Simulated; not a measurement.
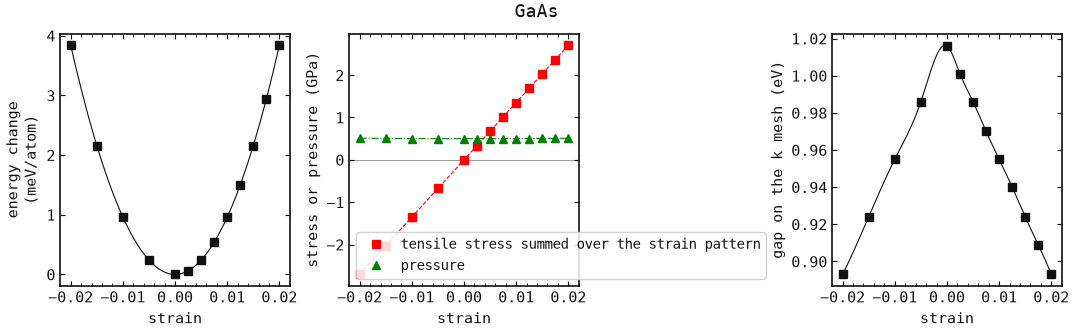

Energy change, tensile stress summed over the strain pattern, pressure and gap on the k mesh against strain for GaAs, space group F-43m (No. 216).

The points at strain −0.015, −0.005, 0.01 and 0.02 follow from computed ones by symmetry.

The energy change is 3.84 meV/atom at strain −0.0200 and 3.84 meV/atom at 0.0200; the lowest computed point is at strain 0.0000 (0.00 meV/atom). The tensile stress summed over the strain pattern rises from −2.704 GPa at strain −0.0200 to 2.704 GPa at 0.0200, and changes sign near 0.0000. The pressure goes from 0.510 GPa at strain −0.0200 to 0.510 GPa at 0.0200, not monotonically, with a low of 0.498 GPa at 0.0000. The gap on the k mesh stays open and runs from 0.893 eV at strain −0.0200 to 0.893 eV at 0.0200, with its largest value, 1.016 eV, at 0.0000. The slope of tensile stress is 135 GPa.

Calculation: homogeneous strain of a crystal along one Voigt pattern with engineering shear, fractional coordinates fixed, by plane-wave density functional theory with PAW datasets, free energies less that of the undisturbed cell, pressure positive in compression; scalar-relativistic. Level: r2SCAN, no spin polarisation.

wave cutoff 500 eV; k mesh 8×8×8; occupations Gaussian; smearing width 0.05 eV; k shift (0, 0, 0) (mesh steps); start as given; strain pattern (1, -1, 0, 0, 0, 0) (xx yy zz yz xz xy with engineering shear).

Starting cell:
```
CELL_PARAMETERS angstrom
0.00000 2.82685 2.82685
2.82685 0.00000 2.82685
2.82685 2.82685 0.00000
ATOMIC_POSITIONS crystal
Ga 0.00000 0.00000 0.00000
As 0.75000 0.75000 0.75000
```

Note: reference crystal is not relaxed.

Time and hardware: 9 of the runs behind this (r2SCAN single point; inputs of 2 atoms) took 21 to 35 s of wall time each (median 28 s), on one thread of AMD EPYC (Zen 3) or Intel Xeon at 2.5 GHz (Skylake/Cascade Lake). Launch command: `dft run input.yaml --threads 1 --pin off --max-ram 2560MiB --backend cpu --events-out ev --progress --plain --runs-dir out`. The hosts were shared, and the program was a development build.
